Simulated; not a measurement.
System: WS$_{2}$.

Input file:

```
crystal:
  lattice:
    - [3.1831225544, 0.0, 0.0]
    - [-1.5915612772, 2.7566649955, 0.0]
    - [0.0, 0.0, 35.1805582101]
  atoms:
    - { symbol: W, position: [0.66666667, 0.33333333, 0.40768339] }
    - { symbol: W, position: [0.66666667, 0.33333333, 0.7766] }
    - { symbol: W, position: [0.33333333, 0.66666667, 0.2234] }
    - { symbol: W, position: [0.33333333, 0.66666667, 0.59231661] }
    - { symbol: S, position: [0.66666667, 0.33333333, 0.17885036] }
    - { symbol: S, position: [0.66666667, 0.33333333, 0.54797631] }
    - { symbol: S, position: [0.33333333, 0.66666667, 0.36337893] }
    - { symbol: S, position: [0.33333333, 0.66666667, 0.73225816] }
    - { symbol: S, position: [0.66666667, 0.33333333, 0.26774184] }
    - { symbol: S, position: [0.66666667, 0.33333333, 0.63662107] }
    - { symbol: S, position: [0.33333333, 0.66666667, 0.45202369] }
    - { symbol: S, position: [0.33333333, 0.66666667, 0.82114964] }
basis:
  ecutwfc: 420
kpoints:
  mp_grid: { grid: [12, 12, 1] }
hamiltonian:
  xc: pbesol
scf:
  occupations: { method: gaussian, width: 0.02 }
output:
  forces: true
  stress: true
  eigenvalues: true
  write_density: true
  write_potential: true
  elf: true
  volumetric_format: npy
relax:
  adjacent_minimum: "off"
  f_tol: 0.005
  max_steps: 80
  cell: { stress_tol: 0.05 }
```

Command:

```sh
dft run input.yaml --threads 2 --pin off --max-ram 5120MiB --backend cpu --events-out ev --progress --plain --runs-dir out
```

Below, planes, directions and counts refer to the conventional cell (a = 3.15 Å, b = 3.15 Å, c = 34.60 Å, α = 90.00°, β = 90.00°, γ = 120.00°).

The fields are those of the run's last geometry, not of the input's.

Space group P-3m1; a structure from a database of computed crystals, not necessarily the ambient phase.

Theory: DFT PBEsol, scalar-relativistic, plane waves, PAW.

**Predict the valence pseudo-density and electron localisation function between the atoms.**

W–S (2.40 Å): the density is about 0.64 e/Å³ at the midpoint; the ELF peaks at about 0.85 in the valence shell of S, 0.8 Å from its nucleus, and is about 0.50 at the midpoint.

**Metal or insulator at this level of theory?**

It is gapped, with a Kohn–Sham gap of 1.2 eV on the k-point mesh (the band edges may lie off the mesh, which would make the gap smaller).

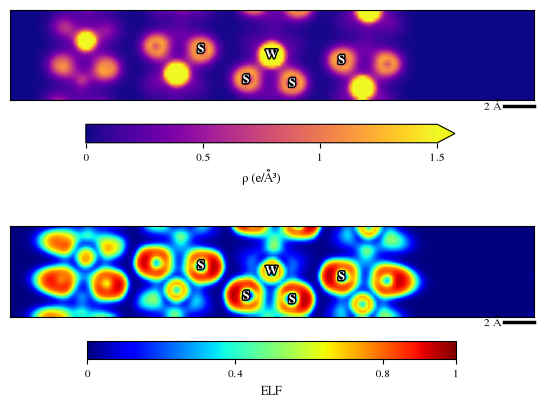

Computed valence pseudo-density and electron localisation function on the (111) plane of the conventional cell, in this order. Atoms just off the plane (W, 0.3 Å away and S, 0.4 Å away) can leave unmarked features too.

In a PAW calculation such maps are meaningful between the atoms, not at the nuclei.

A run of the PBEsol cell relaxation behind this (12 atoms in its input) needed 99 s on 2 threads of Arm Neoverse V1, with a peak memory of 0.72 GiB. The host was shared, so the time is rough. The program was a development build.
